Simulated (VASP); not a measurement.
## Energy of O along an even scaling of the cell

System: O (Fmmm, 2 atoms in the cell).
Method: Kohn-Sham DFT of a periodic cell, PBE, VASP PAW PBE potentials, recommended, no spin polarisation (VASP 6.6.1).

The 7 runs differ only in the geometry, by an even scaling of the cell at fixed fractional positions. The structure derives from a Materials Project entry.

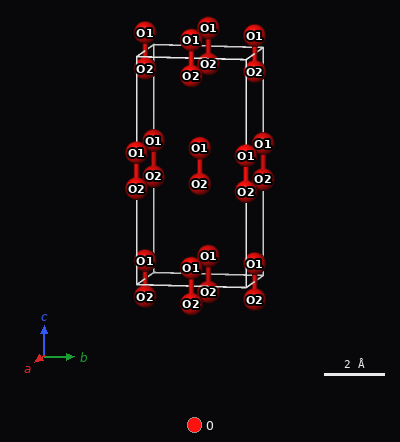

Figure 1. The structure of run 4 (ball-and-stick view of the cell 4 times as large as that of the calculation, set on its symmetry axes, seen slightly off an axis; atoms are numbered from 1 in the order of the input).

**INCAR of run 4**
```
SYSTEM = O
  PREC = Accurate
  ENCUT = 520
  EDIFF = 1E-7
  ISMEAR = -1
  SIGMA = 0.05
  LREAL = .FALSE.
  LASPH = .TRUE.
  NELM = 60
  ALGO = Normal
  ISIF = 2
  LWAVE = .FALSE.
  LCHARG = .FALSE.
  GGA = PE
  NBANDS = 13
```

**KPOINTS of run 4**
```
regular mesh
0
G
  12 12 12
  0 0 0
```

**POSCAR of run 4**
```
O
1.0
    0.0000000000      1.8898850000      3.8988370000
    1.5017730000      0.0000000000      3.8988370000
    1.5017730000      1.8898850000      0.0000000000
O
2
Direct
    0.5789020000      0.5789020000      0.4210980000
    0.4210980000      0.4210980000      0.5789020000
```

Command:
```bash
cat potpaw_PBE.64/O/POTCAR > POTCAR
mpirun -np 1 vasp_std > vasp.out
```

Lattice vectors (Å) and fractional positions of run 4:
```
   0.000000    1.889885    3.898837
   1.501773    0.000000    3.898837
   1.501773    1.889885    0.000000
O   0.578902  0.578902  0.421098
O   0.421098  0.421098  0.578902
```

Run 6 has the same physical settings and fractional positions; its lattice vectors (Å) are:
```
   0.000000    1.914755    3.950143
   1.521535    0.000000    3.950143
   1.521535    1.914755    0.000000
```

**Results, with one run withheld**

```tsv
run	volume per atom (Å³)	free energy per atom, from the lowest run given (meV)	pressure (GPa)
1	10.402	21.75	9.14
2	10.623	10.63	6.05
3	10.844	3.54	3.28
4	11.066	0.13	0.79
5	11.287	0.00	−1.45
6	11.508	?	?
7	11.730	8.31	−5.26
```

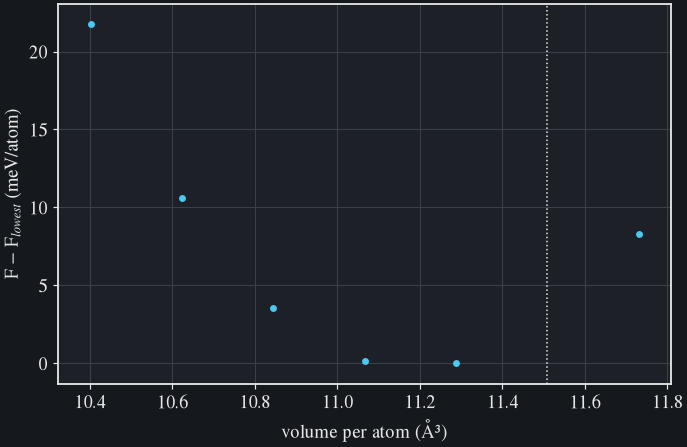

Figure 2. Free energy per atom of the runs given; the dotted line marks run 6.

Estimate the energy of run 6 from the others.

A cubic polynomial in V^(−2/3) (the Birch–Murnaghan form), fitted to the 6 runs given, misses them by at most 0.01 meV per atom. With x = V^(−2/3) − 0.20245 Å⁻², it reads F = 1.0684 + 1118.1 x + 2.2444e+05 x² + 2.2665e+05 x³ (meV per atom). At run 6 it gives 2.82 meV per atom, and the run itself gives 2.82. The slope of the fit gives a pressure −dF/dV of −3.04 GPa there, and the run prints −3.46 GPa. The two needn't agree exactly: the fit is approximate, and the printed stress carries an error of its own. The fit has its minimum at 11.185 Å³ per atom, where V d²F/dV² gives 113 GPa. Cell shape and fractional positions are held, so this is the stiffness under even scaling; the relaxed bulk modulus wasn't computed and can be far lower in a crystal of layers, chains or molecules like this one.

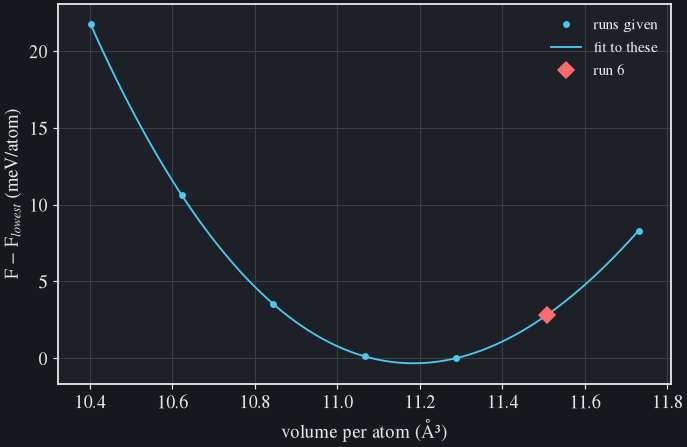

Figure 3. The fit and the withheld run.

**OSZICAR and lines of OUTCAR (run 6)**
```
N       E                     dE             d eps       ncg     rms          rms(c)
DAV:   1     0.450186892388E+02    0.45019E+02   -0.70367E+03  7504   0.868E+02
DAV:   2    -0.822389820882E+01   -0.53243E+02   -0.51048E+02  9208   0.199E+02
DAV:   3    -0.992118577014E+01   -0.16973E+01   -0.16805E+01  8381   0.327E+01
DAV:   4    -0.992721083302E+01   -0.60251E-02   -0.60249E-02  8285   0.225E+00
DAV:   5    -0.992724205611E+01   -0.31223E-04   -0.31223E-04  8520   0.138E-01    0.443E+00
DAV:   6    -0.969602142637E+01    0.23122E+00   -0.23287E-01  7825   0.424E+00    0.234E+00
DAV:   7    -0.964758253270E+01    0.48439E-01   -0.20743E-01  8045   0.393E+00    0.459E-01
DAV:   8    -0.964962199972E+01   -0.20395E-02   -0.18322E-02  7470   0.110E+00    0.541E-02
DAV:   9    -0.964960626834E+01    0.15731E-04   -0.24408E-04  8695   0.142E-01    0.287E-02
DAV:  10    -0.964961075912E+01   -0.44908E-05   -0.32607E-05  7975   0.509E-02    0.660E-03
DAV:  11    -0.964961113983E+01   -0.38072E-06   -0.27403E-06  8345   0.153E-02    0.231E-03
DAV:  12    -0.964961195885E+01   -0.81902E-06   -0.40079E-07  7770   0.534E-03    0.313E-04
DAV:  13    -0.964961202540E+01   -0.66545E-07   -0.15102E-08  4315   0.123E-03
   1 F= -.96496120E+01 E0= -.96450885E+01  d E =-.904714E-02
[... from OUTCAR:]
  free energy    TOTEN  =        -9.64961203 eV
  energy without entropy =       -9.64056489  energy(sigma->0) =       -9.64508846
 E-fermi :   0.0710     XC(G=0):  -9.3454     alpha+bet : -6.5070
  free  energy   TOTEN  =        -9.6496120254 eV
  energy  without entropy=       -9.6405648870  energy(sigma->0) =       -9.64508846
```

Wall time of the runs with 2 atoms in the input: PBE single point, 93 s; PBE equation of state (6 runs), 91 s to 1.9 min each. They ran on one MPI rank of AMD EPYC 7R13 (Zen 3). The times give a sense of scale, and aren't a controlled comparison. The hosts were shared with other jobs, which can slow a run.
